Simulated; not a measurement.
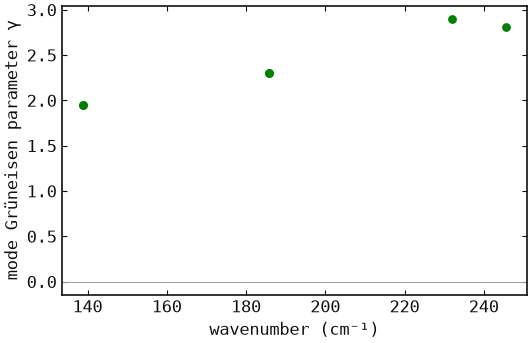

The plot gives the computed mode Grüneisen parameters against frequency.

Calculation: mode Grüneisen parameters, minus d ln(frequency) over d ln(volume), from cells at 0.98 and 1.02 times the rest volume with shape and atoms relaxed, modes matched by rank; plane waves with PAW datasets, Γ-centred k mesh. Level: PBEsol, no spin polarisation.

For which of these solids was it computed?
A. Rh, Fm-3m (No. 225), 13.5 Å³/atom
B. WC, P-6m2 (No. 187), 10.3 Å³/atom
C. Au, Fm-3m (No. 225), 17.0 Å³/atom

A, Rh: modes from 138.8 to 245.6 cm⁻¹. The others give: WC, modes from 590.8 to 622.3 cm⁻¹; Au, modes from 59.0 to 152.7 cm⁻¹.

For Au, limits of the calculation: metal sensitive to the k mesh.

For Rh, limits of the calculation: metal sensitive to the k mesh.

For WC, limits of the calculation: metal sensitive to the k mesh.

Timing: 18 timed runs behind this needed 1.5 to 88 s of wall time each (median 28 s), on one thread of AMD EPYC 7R43 (Zen 3) or Intel Xeon 6975P-C (Granite Rapids). The hosts were shared with other jobs. The program was a development build.
